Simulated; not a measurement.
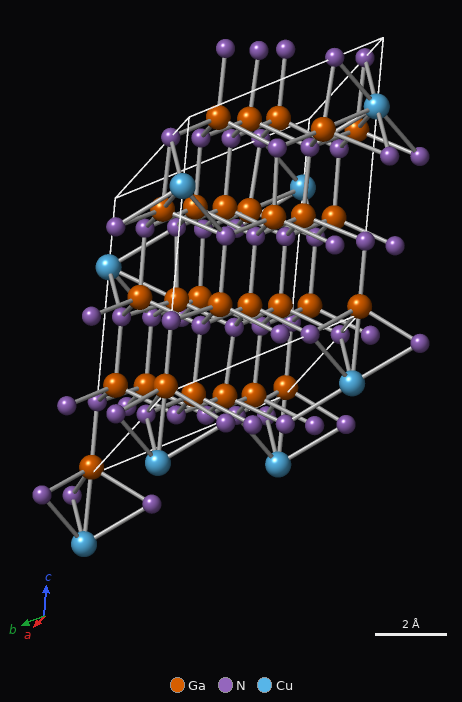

The structure as given in the input (ball-and-stick view of the cell of the calculation, seen at an oblique angle; bonded neighbours outside the cell are drawn too).

Ga16CuN16 (charge +1): geometry relaxation (part 1 of 3)

- system: Ga16CuN16 (defect cell, 33 atoms in the cell, total charge +1)
- method: DFT PBE, scalar-relativistic, plane waves, PAW, spin-polarised

The structure derives from a Materials Project entry. It belongs to a series of runs on one base structure; here: Cu interstitial, charge +1, atoms relaxed at the host's cell, started again with a moment of 2 μB.

The program's output
```
Engine: dft, x86_64-unknown-linux-gnu
Pseudopotentials: kind: paw
Pseudopotential: Ga, paw, valence charge 13, recommended cutoff 420 eV (normal), Ga.paw
Pseudopotential: N, paw, valence charge 5, recommended cutoff 420 eV (normal), N.paw
Pseudopotential: Cu, paw, valence charge 19, recommended cutoff 420 eV (normal), Cu.paw
Functional definition: PBE
  parameter kappa = 0.804
  parameter beta = 0.06672455060314922
  exchange = pbe_x(kappa = kappa, mu = beta*pi^2/3)
  correlation = pbe_c(beta = beta)
Crystal: 33 atoms, lattice volume = 376.407 Å³
Basis set: ecut = 420 eV, 7395 PW (Γ), exchange–correlation on 108×108×108 points (8 copies of the dense FFT grid, shifted against one another)
Bands: 187, of which v1, the nominal top of the filled ones, is band 153 counted from 1 (152 counted from 0)
Symmetry: 1 space group operations
Space group: P1 (ITA 1), of the structure as read, at distance tolerance 7.2e-5 Å
Magnetic group: BNS 1.1 (UNI 1), of the structure as read, at distance tolerance 7.2e-5 Å
k-points: 4 of 8 (time reversal used)
Non-local potential: Ga, projectors of the file, l = 0: 2, l = 1: 2, l = 2: 3, l = 3: 1
Non-local potential: N, projectors of the file, l = 0: 2, l = 1: 2, l = 2: 1
Non-local potential: Cu, projectors of the file, l = 0: 3, l = 1: 2, l = 2: 3, l = 3: 1
PAW form: soft (Blöchl's): semilocal exchange-correlation on the pseudo side does not see the compensation charge
PAW one-centre angular grid: Ga, 590 points (default); XC on 64 Gauss nodes
PAW one-centre angular grid: N, 110 points (default); XC on 64 Gauss nodes
PAW one-centre angular grid: Cu, 590 points (default); XC on 64 Gauss nodes
Initial density: superposition of atomic densities (chi_scale 0.1, normalization cell, long waves kept (reshape's long-wave potential 0.08 eV rms))
Starting moments: Σ|m| = 2 μB on 1 of 33 sites
Initial wavefunctions: pseudopotential atomic-orbital guess
Functional: x = pbe(κ = 0.804, μ = 0.2195149727645171), c = pbe(β = 0.06672455060314922)
SCF iter   1: F=—  HF=-73327.837251 eV  |F-HF|=—  |Δ(HF+E_count)|=         —  Δρ=7.44e-2 (↑6.72e-2 ↓7.44e-2)  dr2=3.83e1  dr2_m=7.60e0  M=0.000 μB ∫|m|=0.271 μB  β_m=0.30  ethr=3.10e-3  ⟨swp⟩=6.0  Hψ=5092  notcnv=0  defer=25
preconditioner: auto → Resta (q_TF=auto, 2.636 Å⁻¹)  ε∞=4.9  [insulator: Δε(μ)=2.668 eV  Ē_g=16.688 eV  σ=0.010 eV  W_gap=1.00  n_scr=134 (ndim 8)  ℏωp=33.0 eV  f_vac=0.000  D(μ)=0.00/eV (n_scr^D=0)  ε∞_Penn≈4.9]
spin=Collinear: Resta preconditioning applied to the charge; magnetization (m = ρ↑ − ρ↓) channel mixes plain (no charge-response kernel on spin).
SCF iter   2: F=—  HF=-73320.466438 eV  |F-HF|=—  |Δ(HF+E_count)|=    7.37e0  Δρ=4.62e-2 (↑4.53e-2 ↓4.62e-2)  dr2=1.21e1  dr2_m=3.92e0  M=0.000 μB ∫|m|=0.222 μB  β_m=0.30  ethr=3.10e-3  ⟨swp⟩=2.0  Hψ=2128  notcnv=0  defer=222
SCF iter   3: F=—  HF=-73317.656848 eV  |F-HF|=—  |Δ(HF+E_count)|=    2.81e0  Δρ=2.83e-2 (↑2.83e-2 ↓2.78e-2)  dr2=1.65e0  dr2_m=2.06e0  M=0.000 μB ∫|m|=0.173 μB  β_m=0.30  ethr=3.10e-3  ⟨swp⟩=2.0  Hψ=2339  notcnv=0  defer=222
SCF iter   4: F=—  HF=-73317.440668 eV  |F-HF|=—  |Δ(HF+E_count)|=   2.16e-1  Δρ=1.89e-2 (↑1.89e-2 ↓1.71e-2)  dr2=1.21e-1  dr2_m=1.09e0  M=0.000 μB ∫|m|=0.137 μB  β_m=0.30  ethr=5.39e-4  ⟨swp⟩=2.0  Hψ=1786  notcnv=0  defer=222
SCF iter   5: F=—  HF=-73317.526346 eV  |F-HF|=—  |Δ(HF+E_count)|=   8.57e-2  Δρ=1.35e-2 (↑1.35e-2 ↓1.29e-2)  dr2=4.59e-2  dr2_m=5.82e-1  M=0.000 μB ∫|m|=0.104 μB  β_m=0.30  ethr=3.96e-5  ⟨swp⟩=2.6  Hψ=2194  notcnv=0  defer=222
SCF iter   6: F=—  HF=-73317.587164 eV  |F-HF|=—  |Δ(HF+E_count)|=   6.08e-2  Δρ=9.61e-3 (↑9.61e-3 ↓9.47e-3)  dr2=1.77e-3  dr2_m=3.13e-1  M=0.000 μB ∫|m|=0.079 μB  β_m=0.30  ethr=1.50e-5  ⟨swp⟩=2.4  Hψ=2513  notcnv=0  defer=222
SCF iter   7: F=—  HF=-73317.604550 eV  |F-HF|=—  |Δ(HF+E_count)|=   1.74e-2  Δρ=7.23e-3 (↑6.78e-3 ↓7.23e-3)  dr2=9.90e-4  dr2_m=1.69e-1  M=0.000 μB ∫|m|=0.059 μB  β_m=0.30  ethr=5.79e-7  ⟨swp⟩=2.1  Hψ=2616  notcnv=0  defer=222
Mixer restart at iter 7: flushing history
spin-set hold released at iteration 7 (site moments contracting): the magnetisation degrees of freedom join the quasi-Newton model from the next iteration; the mixer history was flushed
SCF iter   8: F=—  HF=-73317.614113 eV  |F-HF|=—  |Δ(HF+E_count)|=   9.56e-3  Δρ=5.27e-3 (↑5.02e-3 ↓5.27e-3)  dr2=4.28e-4  dr2_m=9.12e-2  M=0.000 μB ∫|m|=0.046 μB  β_m=0.65  ethr=3.24e-7  ⟨swp⟩=2.0  Hψ=2666  notcnv=0  defer=222
SCF iter   9: F=—  HF=-73317.625719 eV  |F-HF|=—  |Δ(HF+E_count)|=   1.16e-2  Δρ=2.81e-4 (↑2.11e-4 ↓2.81e-4)  dr2=5.22e-4  dr2_m=1.70e-5  M=0.000 μB ∫|m|=0.005 μB  β_m=0.57  ethr=1.40e-7  ⟨swp⟩=3.0  Hψ=2778  notcnv=0  defer=222
SCF iter  10: F=—  HF=-73317.625669 eV  |F-HF|=—  |Δ(HF+E_count)|=   4.99e-5  Δρ=2.28e-4 (↑2.28e-4 ↓2.00e-4)  dr2=3.90e-4  dr2_m=6.39e-6  M=0.000 μB ∫|m|=0.003 μB  β_m=0.47  ethr=1.40e-7  ⟨swp⟩=2.1  Hψ=2753  notcnv=0  defer=222
SCF iter  11: F=—  HF=-73317.625577 eV  |F-HF|=—  |Δ(HF+E_count)|=   9.23e-5  Δρ=4.52e-5 (↑4.52e-5 ↓3.68e-5)  dr2=7.76e-6  dr2_m=3.25e-6  M=0.000 μB ∫|m|=0.002 μB  β_m=0.71  ethr=5.11e-9  ⟨swp⟩=16.5  Hψ=13683  notcnv=0
SCF iter  12: F=—  HF=-73317.625590 eV  |F-HF|=—  |Δ(HF+E_count)|=   1.31e-5  Δρ=2.54e-5 (↑2.54e-5 ↓1.99e-5)  dr2=4.82e-6  dr2_m=2.01e-7  M=0.000 μB ∫|m|=0.001 μB  β_m=0.60  ethr=2.54e-9  ⟨swp⟩=10.4  Hψ=12652  notcnv=0
SCF iter  13: F=-73317.625588 eV  HF=-73317.625588 eV  |F-HF|=7.55e-8  |Δ(HF+E_count)|=   2.05e-6  Δρ=4.73e-6 (↑4.73e-6 ↓3.52e-6)  dr2=1.46e-7  dr2_m=1.70e-8  M=0.000 μB ∫|m|=0.000 μB  ethr=1.57e-9  ⟨swp⟩=9.4  Hψ=12257  notcnv=0
WARN: the starting moments were not kept: the SCF closed with an absolute magnetisation of 1.8e-4 μB, where they sum to 2 μB in size (1 site). That is at most 0.1 of that sum. Measured as dr2_m measures the in/out step, that magnetisation stands 3.2e-9 eV from none, at or under the dr2_threshold of 1.6e-5 eV: it is no larger than a step whose dr2_m would equal this threshold. The system may hold no moment; this SCF shows only that its start led to no more than that. To try another start: raise the starting moments (crystal.atoms[].spin, magnetization.per_species, magnetization.initial_magnetization, or on a non-collinear deck that types none of these the spinor_matrix: blocks that start its atoms; where the total moment is fixed, keep their sum and leave initial_magnetization as it is; typed ones take the place of any that the run laid by itself, positive ones on a crystal's lanthanoids without a Hubbard term where scf.initial_density.shell_occupations: [] is typed) or, if the notice of its spin-set hold's release reads "site moments contracting" or "site moments show no strong build", lengthen the hold (scf.mixing.spin_hold: { on: { confirm: 4 } }). Each may lead to a state that holds a moment. A second SCF, from the converged charge density, with the starting moments and any scf.initial_density.shell_occupations laid on it anew, would have followed, and was not run: the deck does not ask for one (magnetization.retry_lost_moments is false, the default). To let it run, set magnetization.retry_lost_moments: true and run the deck again, where that key's refused combinations let it; where memory then withholds it, that run's warning says so.
SCF 1 converged in 13 iterations: F = -73317.625588 eV  dr2 = 1.46e-7
  greatest PAW one-centre occupation: 1.000 electrons in one spin orbital (limit 2), on the Cu atom at site 32 (counted from 0), in its partial waves of l = 0
relax step   1: F+E_penalty+E_count = -73317.62558820 eV  Δ(F+E_penalty+E_count) = +0.000e0 eV  max|allowed force component| = 1.089e-2 eV/Å  Δτ_max = 0.0000 Å  (13 SCF iters, dr2 threshold 1.56e-5 eV, accepted)
Initial density: handed on by an earlier stage of this run
Starting moments: Σ|m| = 2 μB on 1 of 33 sites; this step starts from the density that it was given
Initial wavefunctions: those handed on with the density
iter 1 solved again at ethr=4.78e-11 eV; its pass at ethr=3.10e-3 eV (dr2=1.46e-7 eV) is discarded
SCF iter   1: F=—  HF=-73317.625588 eV  |F-HF|=—  |Δ(HF+E_count)|=         —  Δρ=4.74e-6 (↑4.74e-6 ↓3.53e-6)  dr2=1.46e-7  dr2_m=1.70e-8  M=0.000 μB ∫|m|=0.000 μB  β_m=0.30  ethr=4.78e-11  ⟨swp⟩=1.0  Hψ=3520  notcnv=0
preconditioner: auto → Resta (q_TF=auto, 2.636 Å⁻¹)  ε∞=5.2  [insulator: Δε(μ)=2.436 eV  Ē_g=16.150 eV  σ=0.010 eV  W_gap=1.00  n_scr=134 (ndim 8)  ℏωp=33.0 eV  f_vac=0.003  D(μ)=0.00/eV (n_scr^D=0)  ε∞_Penn≈5.2]
spin=Collinear: Resta preconditioning applied to the charge; magnetization (m = ρ↑ − ρ↓) channel mixes plain (no charge-response kernel on spin).
iter 2 did not close the SCF: its close was put off for a magnetic moment that had not settled (scf_convergence_deferred on its scf_iter line)
SCF iter   2: F=-73317.625588 eV  HF=-73317.625588 eV  |F-HF|=7.90e-8  |Δ(HF+E_count)|=   4.31e-8  Δρ=3.11e-6 (↑3.11e-6 ↓2.87e-6)  dr2=6.76e-8  dr2_m=1.05e-8  M=0.000 μB ∫|m|=0.000 μB  β_m=0.55  ethr=3.27e-11  ⟨swp⟩=5.4  Hψ=8237  notcnv=0
iter 3 did not close the SCF: its close was put off for a magnetic moment that had not settled (scf_convergence_deferred on its scf_iter line)
SCF iter   3: F=-73317.625588 eV  HF=-73317.625588 eV  |F-HF|=4.44e-9  |Δ(HF+E_count)|=   7.57e-8  Δρ=2.22e-6 (↑2.22e-6 ↓1.55e-6)  dr2=3.26e-8  dr2_m=2.83e-9  M=0.000 μB ∫|m|=0.000 μB  β_m=0.61  ethr=2.21e-11  ⟨swp⟩=5.0  Hψ=8050  notcnv=0
SCF iter   4: F=-73317.625588 eV  HF=-73317.625588 eV  |F-HF|=7.54e-9  |Δ(HF+E_count)|=   2.71e-8  Δρ=1.12e-6 (↑8.50e-7 ↓1.12e-6)  dr2=1.13e-8  dr2_m=8.70e-11  M=0.000 μB ∫|m|=0.000 μB  ethr=1.07e-11  ⟨swp⟩=5.0  Hψ=8215  notcnv=0
the starting moments were not kept: the SCF closed with an absolute magnetisation of 9.9e-6 μB, where they sum to 2 μB in size (1 site). That is at most 0.1 of that sum. Measured as dr2_m measures the in/out step, that magnetisation stands 9.9e-12 eV from none, at or under the dr2_threshold of 1.0e-7 eV: it is no larger than a step whose dr2_m would equal this threshold.
SCF 2 converged in 4 iterations: F = -73317.625588 eV  dr2 = 1.13e-8
relax step   2: F+E_penalty+E_count = -73317.62558826 eV  Δ(F+E_penalty+E_count) = -6.297e-8 eV  max|allowed force component| = 1.089e-2 eV/Å  Δτ_max = 0.0000 Å  (4 SCF iters, accepted)
```

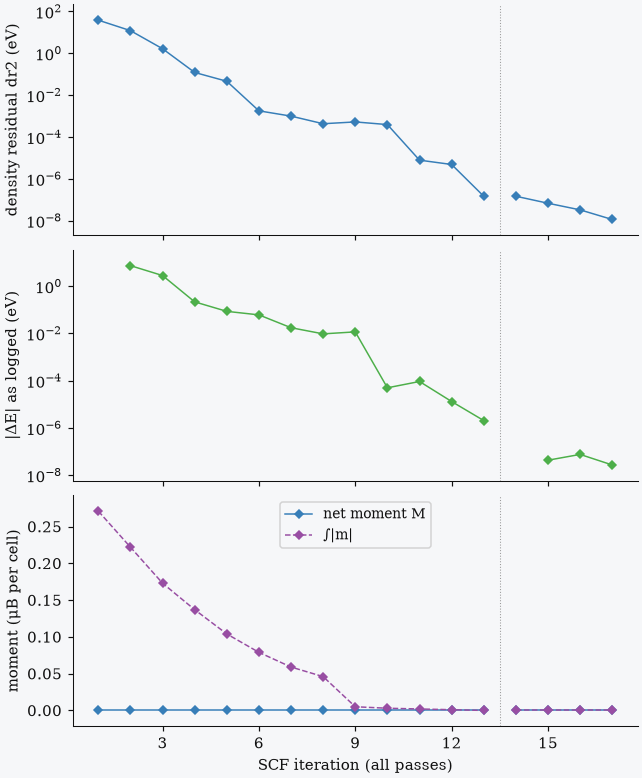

Convergence of the self-consistent field: density residual dr2, size of the energy change and magnetic moment against the SCF iteration. The dotted lines part the SCF passes of the relaxation: geometry steps, rejected trials and re-solves on a re-selected basis. The passes take 13 and 4 iterations. The net moment stays at 0.0 μB per cell, and ∫|m| falls to zero.

```
SCF converged after 4 iterations
Magnetization: 0.0000 μB (153.0000 up, 153.0000 down)
Absolute magnetization: 0.0000 μB (∫|ρ↑−ρ↓|, with the PAW one-centre terms)
Spin contamination: 0.0000 ħ² per cell (⟨S²⟩ above its minimum at these occupations)
Per-site moments (μB) at R_I (Å): [(-1.1653542126946184e-8, 0.8035546314558534), (-1.0736378874812095e-8, 0.8035419250243269), (-3.978436769650029e-8, 0.7687403357074885), (-4.1379546970301564e-8, 0.7666460284020608), (-4.104014833840691e-8, 0.7673496336275072), (-1.0740114296349165e-8, 0.8033761884973861), (-1.1609120517895755e-8, 0.8034061344177001), (-1.0473190193255212e-8, 0.8032699871927194), (-1.070384772955604e-8, 0.8032688012934828), (-4.112224522993324e-8, 0.7671793703676262), (-1.0990465481060673e-8, 0.8037408102226684), (-1.150444268394734e-8, 0.8033606605060231), (-1.0917345452354386e-8, 0.8032857467595105), (-1.1151828260851495e-8, 0.803668479983197), (-1.064748577546391e-8, 0.8033485659036196), (-1.1303924262302478e-8, 0.8037342071677115), (5.075246998604792e-7, 0.8035546314558534), (5.927426745302033e-8, 0.7673496336275072), (4.53623168225637e-7, 0.8032688012934828), (5.119327086725564e-7, 0.8034061344177001), (4.946606487672603e-7, 0.8033606605060231), (6.211538890940977e-8, 0.7666460284020608), (2.3536974188053165e-8, 0.8095161197693692), (2.3725387095591476e-8, 0.8096047377615749), (2.4173650382932216e-8, 0.8095927475780234), (6.026564464416994e-8, 0.7671793703676262), (2.33539864926541e-8, 0.8095208290471866), (2.3524142473780936e-8, 0.8096291965314127), (4.659804633556804e-7, 0.8032857467595105), (5.336303389570231e-8, 0.7687403357074885), (4.521697733143312e-7, 0.8033485659036196), (2.3972486397129578e-8, 0.809600493399366), (7.873321427990386e-7, 0.9034294673462159)]
Free energy (F): -73317.625588 eV
Harris-Foulkes:  -73317.625588 eV  (|F-HF|=7.54e-9)
Internal energy: -73317.625588 eV  (E = F + TS)
E sigma→0 (E₀):  -73317.625588 eV
Fermi energy:    11.579573 eV
--- Per-component energies (eV) ---
  E_band       = -498.416958
  E_kinetic    = 4235.228386
  E_local      = -37057.246784  (includes V_loc(G=0)·N_el)
  E_nonlocal   = 7991.772719
  E_hartree    = 17023.117217
  E_xc         = -2138.617513
  E_vxc        = -2246.490039  (∫ρ·V_xc dr)
  E_paw        = -35597.058292  (= ΣΔE_a)
  E_vpaw       = -7467.903266  (= ΣTr[D̂ρ^β])
  E_aug_tail   = 0.000482  (compensation charges beyond the density's cutoff)
  E_ewald      = -27774.821803
  E_smearing   = -0.000000  (= −TS)
  E_closure    = -0.000000  (closes the sum)
  E_deformation_potential = 18.186835  (in the stress; not in F)
  Σ components = -73317.625588   (vs F -73317.625588, Δ=0.00e0)
--- Forces (eV/Å), atoms counted from 1 ---
  atom   1  Ga    -0.00193600    -0.00211467     0.00145804
  atom   2  Ga     0.00225302    -0.00276694    -0.00064966
  atom   3  Ga    -0.00258162    -0.00060583     0.00283336
  atom   4  Ga     0.00003237     0.00260662     0.00503732
  atom   5  Ga    -0.00312992    -0.00432996     0.00151202
  atom   6  Ga    -0.00026211    -0.00192245    -0.00046227
  atom   7  Ga    -0.00315229     0.00065957    -0.00225338
  atom   8  Ga    -0.00210468     0.00270999    -0.00308045
  atom   9  Ga     0.00030142     0.00153246     0.00087484
  atom  10  Ga    -0.00593764    -0.00180541     0.00259999
  atom  11  Ga     0.00163598     0.00141624     0.00194110
  atom  12  Ga     0.00134512     0.00230350     0.00011390
  atom  13  Ga     0.00180698    -0.00265039    -0.00322646
  atom  14  Ga    -0.00141851    -0.00173680    -0.00002280
  atom  15  Ga     0.00234789    -0.00114716     0.00026063
  atom  16  Ga    -0.00123921    -0.00070419    -0.00219789
  atom  17  N      0.00046457    -0.00172385    -0.00190090
  atom  18  N     -0.00141290     0.00264632    -0.00080177
  atom  19  N      0.00028305    -0.00304597     0.00124504
  atom  20  N      0.00208013    -0.00263910     0.00116554
  atom  21  N     -0.00200416    -0.00093081     0.00096304
  atom  22  N     -0.00052495    -0.00122977     0.00092954
  atom  23  N      0.00043322     0.00044932     0.00039993
  atom  24  N      0.00121680    -0.00026144     0.00103103
  atom  25  N      0.00092152    -0.00028505    -0.00012178
  atom  26  N      0.00163956     0.00060508    -0.00239040
  atom  27  N     -0.00009295     0.00181627    -0.00033398
  atom  28  N     -0.00028353     0.00080320     0.00046988
  atom  29  N     -0.00459762     0.00180063    -0.00013704
  atom  30  N     -0.00065336    -0.00078931     0.00001015
  atom  31  N      0.00300228     0.00296597    -0.00084729
  atom  32  N      0.00067596     0.00132106     0.00115125
  atom  33  Cu     0.01089218     0.00705337    -0.00557081
  max |Σ_I F_I| component: 6.27e-7 eV/Å
--- Charged-cell corrections in eV (Makov–Payne, q = +1.000 e, ε = 10.999) ---
  F (periodic)     = -73317.625588  (uncorrected; the corrections below are reported, never added to it)
  E_corr1          = +0.261873  (monopole, q²α_M/2εL)
  F Makov-Payne    = -73317.363715  (F + E_corr1; no measured alignment; for a localised charge, not one spread in a band: unchecked)
  no potential alignment in this run, which stands beside a crystal: run the host's input off dft write-host-input, and read the two finished runs by dft place-levels (neither reads a slab, a wire or a sheet, whose cell leaves a vacuum)
--- Band table (eV; the first three rows and the last of 8) ---
```

The PBE relaxation behind this (33 atoms in its input) took 43 s (wall time) on 4 threads of Intel Xeon 6975P-C (Granite Rapids), with a peak memory of 1.8 GiB. The command was `dft run input.yaml --threads 4 --pin off --max-ram 10240MiB --backend cpu --events-out ev --progress --plain --runs-dir out`. The machine was shared, and the program was a development build.
